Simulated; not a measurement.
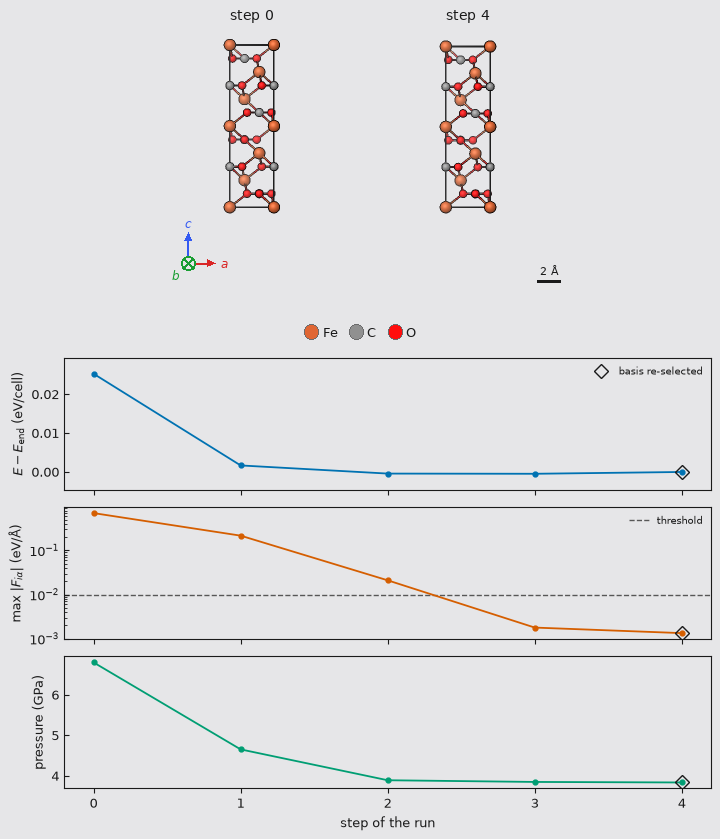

First and last geometry of a relaxation of solid FeCO3 (set up in R-3c), with the history of the run. A ball-and-stick model of the conventional cell (3 times the calculation's cell), seen along the b axis. Lengths and directions refer to the drawn axes.

Case: volume × 0.97, shape and atoms relaxed.

Theory: DFT PBEsol, scalar-relativistic, plane waves, PAW. Settings: plane-wave cutoff 420 eV; k-point mesh 12 × 12 × 12; occupations gaussian; smearing width 0.1 eV; collinear spin; cell relaxed at fixed volume; force threshold 0.01 eV/Å; at most 30 steps.

**Did the run converge, and what did it change?**

It converged. The largest moves relative to the cell, 0.005 Å, are those of O atoms. Fe and C stay in place. The drawn cell changes at constant volume: a = b 4.626 → 4.648 Å (+0.5 %), c 14.743 → 14.603 Å (−0.9 %). Among the contacts that change: C–O 1.279 → 1.289 Å. The space group stays R-3c (No. 167). Over 3 accepted moves (4 points after the start) the energy falls by 25.3 meV per cell of the calculation. Largest force component: 0.7 eV/Å at the start, 0.0013 eV/Å at the end. Pressure: 6.80 GPa at the start and 3.84 GPa at the end. The SCF was repeated once at an unchanged geometry on a basis and grid sized afresh for the cell, which shifted the energy by 0.5 meV per cell of the calculation at most. Cost: 5.8 min on 2 threads of Intel(R) Xeon(R) Platinum 8488C (Sapphire Rapids), on a shared host, peak memory 1.4 GiB.

| step | E − E(0), meV/atom | largest force component, eV/Å | pressure, GPa | note |
| --- | --- | --- | --- | --- |
| 0 | 0.00 | 0.7035 | 6.80 |  |
| 1 | -2.36 | 0.2166 | 4.65 |  |
| 2 | -2.57 | 0.0210 | 3.89 |  |
| 3 | -2.58 | 0.0018 | 3.85 |  |
| 4 | -2.53 | 0.0013 | 3.84 | same geometry, new basis |
